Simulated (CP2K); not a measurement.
# HfS2: 6 runs along one coordinate

System: HfS2 (3 atoms in the cell).
Method: Kohn-Sham DFT of a periodic cell, PBEsol, GTH-PBE with UZH-TZVP basis, no spin polarisation (CP2K 2026.2).

The 6 runs differ only in the geometry, by an even scaling of the cell at fixed fractional positions. The structure derives from a Materials Project entry.

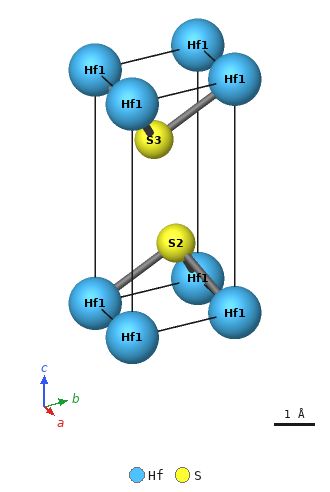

Figure 1. The structure of run 4 (ball-and-stick view of the cell of the calculation, seen slightly off an axis; atoms are numbered from 1 in the order of the input).

**Input of run 4**
```
&GLOBAL
  PROJECT hfs2_eos
  RUN_TYPE ENERGY_FORCE
  PRINT_LEVEL LOW
&END GLOBAL
&FORCE_EVAL
  METHOD QS
  STRESS_TENSOR ANALYTICAL
  &DFT
    BASIS_SET_FILE_NAME BASIS_MOLOPT_UZH
    POTENTIAL_FILE_NAME POTENTIAL_UZH
    WFN_RESTART_FILE_NAME previous-RESTART.kp
    &MGRID
      CUTOFF 450
      REL_CUTOFF 60
      NGRIDS 5
    &END MGRID
    &QS
      METHOD GPW
      EPS_DEFAULT 1.0E-10
    &END QS
    &KPOINTS
      SCHEME MONKHORST-PACK 8 8 5
      GAMMA_CENTERED T
      SYMMETRY T
      SYMMETRY_BACKEND SPGLIB
    &END KPOINTS
    &SCF
      SCF_GUESS RESTART
      EPS_SCF 1.0E-6
      MAX_SCF 100
      ADDED_MOS 15
      CHOLESKY OFF
      EPS_EIGVAL 1.0E-7
      &DIAGONALIZATION ON
        ALGORITHM STANDARD
      &END DIAGONALIZATION
      &MIXING ON
        METHOD BROYDEN_MIXING
        ALPHA 0.4
        BETA 1.5
        NBUFFER 8
      &END MIXING
      &SMEAR ON
        METHOD FERMI_DIRAC
        ELECTRONIC_TEMPERATURE [K] 580.226
      &END SMEAR
    &END SCF
    &XC
      &XC_FUNCTIONAL
        &GGA_X_PBE_SOL
        &END GGA_X_PBE_SOL
        &GGA_C_PBE_SOL
        &END GGA_C_PBE_SOL
      &END XC_FUNCTIONAL
    &END XC
    &PRINT
      &KPOINTS ON
      &END KPOINTS
      &MULLIKEN ON
      &END MULLIKEN
      &MO ON
        ENERGIES T
        OCCUPATION_NUMBERS T
        &EACH
          QS_SCF 0
        &END EACH
        ADD_LAST NUMERIC
      &END MO
    &END PRINT
  &END DFT
  &SUBSYS
    &CELL
      ABC 3.6637686188 3.6637686187 6.0956667015
      ALPHA_BETA_GAMMA 90.0000000000 90.0000000000 120.0000000005
      PERIODIC XYZ
    &END CELL
    &COORD
      SCALED
      Hf  0.0000000000 0.0000000000 0.0000000000
      S   0.3333333333 0.6666666667 0.2360479500
      S   0.6666666667 0.3333333333 0.7639520500
    &END COORD
    &KIND Hf
      BASIS_SET TZVP-MOLOPT-PBE-GTH-q12
      POTENTIAL GTH-PBE-q12
    &END KIND
    &KIND S
      BASIS_SET TZVP-MOLOPT-PBE-GTH-q6
      POTENTIAL GTH-PBE-q6
    &END KIND
    &PRINT
      &ATOMIC_COORDINATES ON
      &END ATOMIC_COORDINATES
      &CELL ON
      &END CELL
    &END PRINT
  &END SUBSYS
  &PRINT
    &FORCES ON
    &END FORCES
    &STRESS_TENSOR ON
    &END STRESS_TENSOR
  &END PRINT
&END FORCE_EVAL
```

Command:
```bash
OMP_NUM_THREADS=1 cp2k.psmp -i hfs2_eos.inp -o hfs2_eos.out
```

Lattice vectors (Å) and fractional positions of run 4:
```
   3.663769    0.000000    0.000000
  -1.831884    3.172917    0.000000
   0.000000    0.000000    6.095667
Hf  0.000000  0.000000  0.000000
S   0.333333  0.666667  0.236048
S   0.666667  0.333333  0.763952
```

Run 5 has the same physical settings and fractional positions; its lattice vectors (Å) are:
```
   3.687560    0.000000    0.000000
  -1.843780    3.193521    0.000000
   0.000000    0.000000    6.135250
```

**Results, with one run withheld**

| run | volume per atom (Å³) | free energy per atom, from the lowest run given (meV) | pressure (GPa) | gap on the mesh (eV) |
| --- | --- | --- | --- | --- |
| 1 | 21.768 | 13.73 | 4.72 | 1.11 |
| 2 | 22.231 | 3.61 | 2.35 | 1.14 |
| 3 | 22.694 | 0.00 | 0.21 | 1.16 |
| 4 | 23.620 | 9.76 | −3.46 | 1.19 |
| 5 | 24.084 | ? | ? | ? |
| 6 | 24.547 | 38.70 | −6.45 | 1.22 |

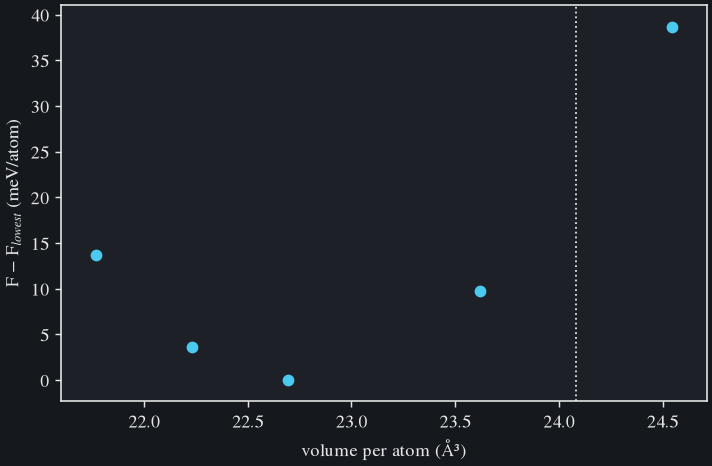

Figure 2. Free energy per atom of the runs given; the dotted line marks run 5.

What should run 5 give?

A cubic polynomial in V^(−2/3) (the Birch–Murnaghan form), fitted to the 5 runs given, misses them by under 0.01 meV per atom. With x = V^(−2/3) − 0.12387 Å⁻², it reads F = 0.48272 − 1446.3 x + 1.0123e+06 x² + 2.5069e+05 x³ (meV per atom). At run 5 it gives 22.09 meV per atom, and the run itself gives 22.07. The slope of the fit gives a pressure −dF/dV of −5.03 GPa there, and the run prints −5.03 GPa. The fit has its minimum at 22.741 Å³ per atom, where V d²F/dV² gives 98.5 GPa. Cell shape and fractional positions are held, so this is the stiffness under even scaling; the relaxed bulk modulus wasn't computed and can be far lower in a crystal of layers, chains or molecules like this one. The gap on the mesh goes, without turning, from 1.11 eV in run 1 to 1.22 eV in run 6; run 5 has 1.21 eV. These are gaps of this functional on this mesh, which can miss the band edges; they aren't the measured gap.

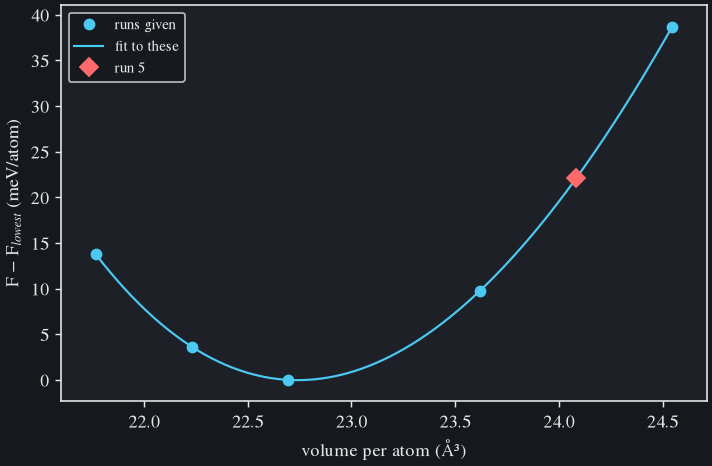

Figure 3. The fit and the withheld run.

**Some lines of the output (run 5)**
```
[...]
 CELL| Volume [angstrom^3]:                                            72.250539
 CELL_REF| Volume [angstrom^3]:                                        72.250539
                        Smear method:                                FERMI_DIRAC
  Step     Update method      Time    Convergence         Total energy    Change
  Fermi energy:                                                 0.17453904360816
  Total energy:                                               -69.76327682523281
  Total energy (extrapolated to T->0):                        -69.76327681712922
 MO| E(Fermi):            0.174539 a.u.          4.749449 eV
 MO| Band gap:            0.144713 a.u.          3.937835 eV
 MO| Band gap:            0.148860 a.u.          4.050697 eV
 MO| Band gap:            0.149322 a.u.          4.063272 eV
 MO| Band gap:            0.121419 a.u.          3.303982 eV
 MO| Band gap:            0.121917 a.u.          3.317529 eV
```

Notes: Spin–orbit coupling is left out, which matters for Hf.

Run times: 6 timed runs behind this (PBEsol single point; inputs of 3 atoms) took 18 to 22 s of wall time each (median 19 s), on one thread of Intel Xeon 6975P-C (Granite Rapids). The hosts were shared with other jobs.
